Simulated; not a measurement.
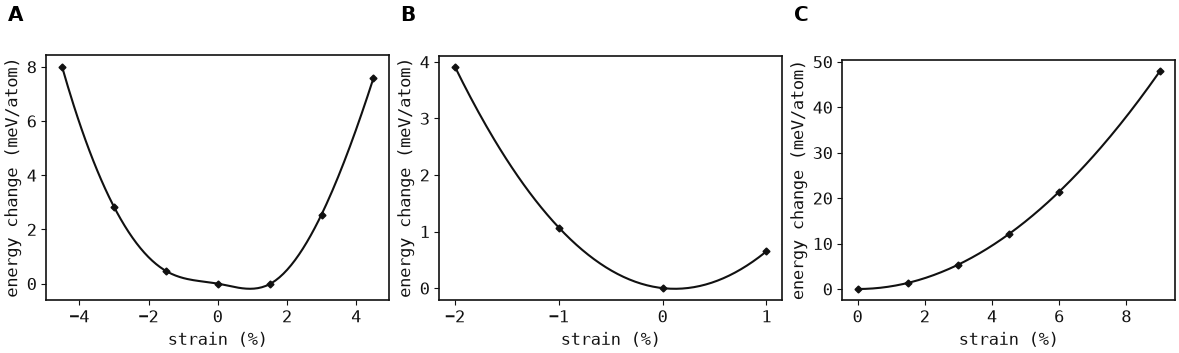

Each panel shows the energy change against strain for one of these solids: ScB₂, P6/mmm (No. 191), 10.0 Å³/atom, strain kind shear ca; Tl, Im-3m (No. 229), 30.0 Å³/atom, strain kind biaxial ab; YTiGe, P4/nmm (No. 129), 21.0 Å³/atom, strain kind uniaxial c.

Computed with an electronic-structure code: energy, stress and cell of a relaxed crystal along a series of strains, atoms and what the cell freedom names relaxed within the symmetry; stress is positive in compression; plane waves with PAW datasets, Γ-centred k mesh; energies extrapolated to zero smearing. Level: r2SCAN, no spin polarisation.

Question: Match the panels to the solids.

Answer: A is Tl (energy change from −0.02 meV/atom to 8.01 meV/atom); B is YTiGe (energy change from 0.00 meV/atom to 3.91 meV/atom); C is ScB₂ (energy change from 0.00 meV/atom to 47.93 meV/atom).

Run times: 17 timed runs behind this (inputs of 2 to 6 atoms) took 11 s to 7.2 min of wall time each (median 2.7 min), on one thread of Arm Neoverse V1 or Arm Neoverse V2. The hosts were shared, and the program was a development build.
